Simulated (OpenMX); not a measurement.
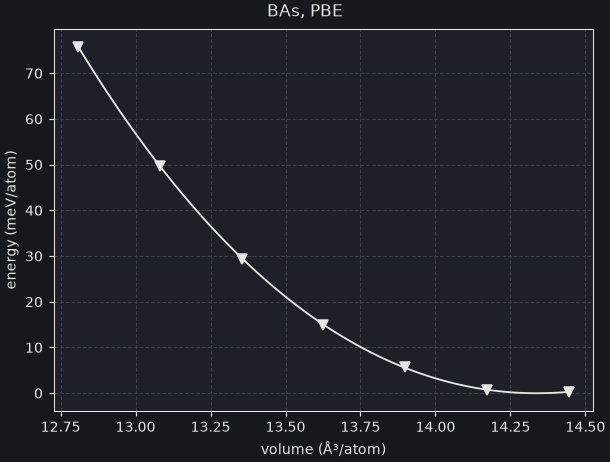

The plot gives the computed energy against volume for BAs, space group F-43m (No. 216).

Cell as given: a = 3.378 Å, b = 3.378 Å, c = 3.378 Å, α = 60.00°, β = 60.00°, γ = 60.00°; 2 atoms.

Method: DFT in numerical atomic orbitals with pseudopotentials, no spin polarisation; energies at scaled volumes of the given cell, shape and fractions fixed, counted from the fit's minimum, third-order Birch-Murnaghan fit (OpenMX 3.8.5). Level: PBE.

k mesh 11×11×11; occupations Fermi–Dirac; smearing width 0.05 eV; potentials OpenMX 2013 PBE set; program settings basis quick, basis files As As7.0-s3p2d1, basis files B B7.0-s2p2, grid cutoff 6802.85 eV, grid points 36-36-36.

Give the values behind the plot as a table.

| volume (Å³/atom) | energy (meV/atom) |
| --- | --- |
| 12.81 | 75.73 |
| 13.08 | 49.78 |
| 13.35 | 29.43 |
| 13.63 | 15.00 |
| 13.90 | 5.69 |
| 14.17 | 0.69 |
| 14.44 | 0.33 |

Caveats: few d functions beyond semicore.

Cost: 7 of the runs behind this (PBE single point; inputs of 2 atoms) needed 38 to 50 s of wall time each (median 41 s), on one thread of AMD EPYC 9R45 (Zen 5). Launch command: `openmx BAs.dat -nt 1 > BAs.std`. The hosts were shared, so the times are rough.
